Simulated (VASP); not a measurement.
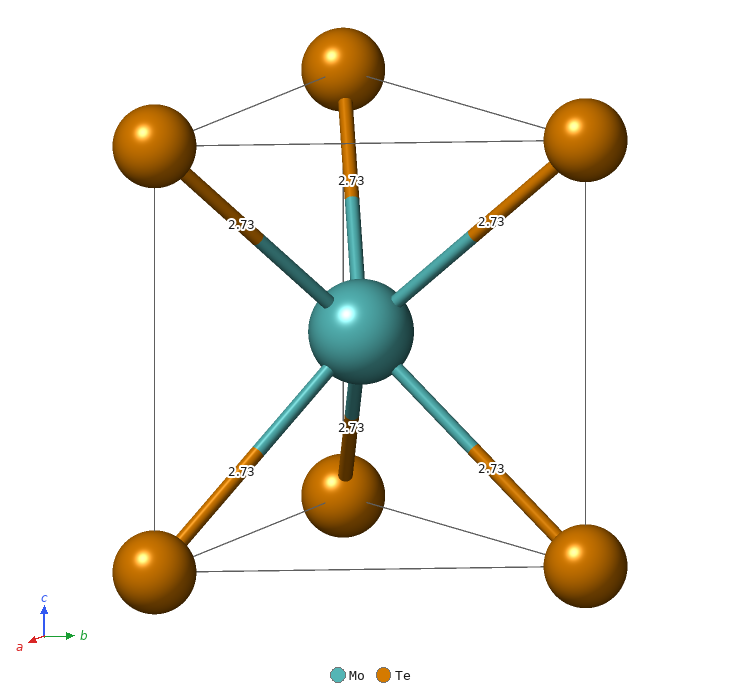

Coordination of Mo in Te₂Mo (P-6m2); bond lengths in Å. Shape measures S are computed against regular polyhedra or, for capped shapes, the nearer of the equal-edge and equal-bond forms. Origin: a cell listed in the Materials Project, as set up for an electronic-structure calculation.

Question: What geometry does the central atom have?

Answer: MoTe6: an essentially ideal trigonal prism (coordination number 6, S = 0.00; next best octahedron, S = 16.8).

Question: Does the central atom sit at the centroid of its ligands?

Answer: Yes, to within 0.01 Å; the site symmetry is -6m2.

Cost: the PBE single point behind this (3 atoms in its input) took 1.7 min (wall time) on one MPI rank of Intel Xeon 6975P-C (Granite Rapids). Launch command: `mpirun -np 1 vasp_std > vasp.out`. The host was shared, so the time is rough.
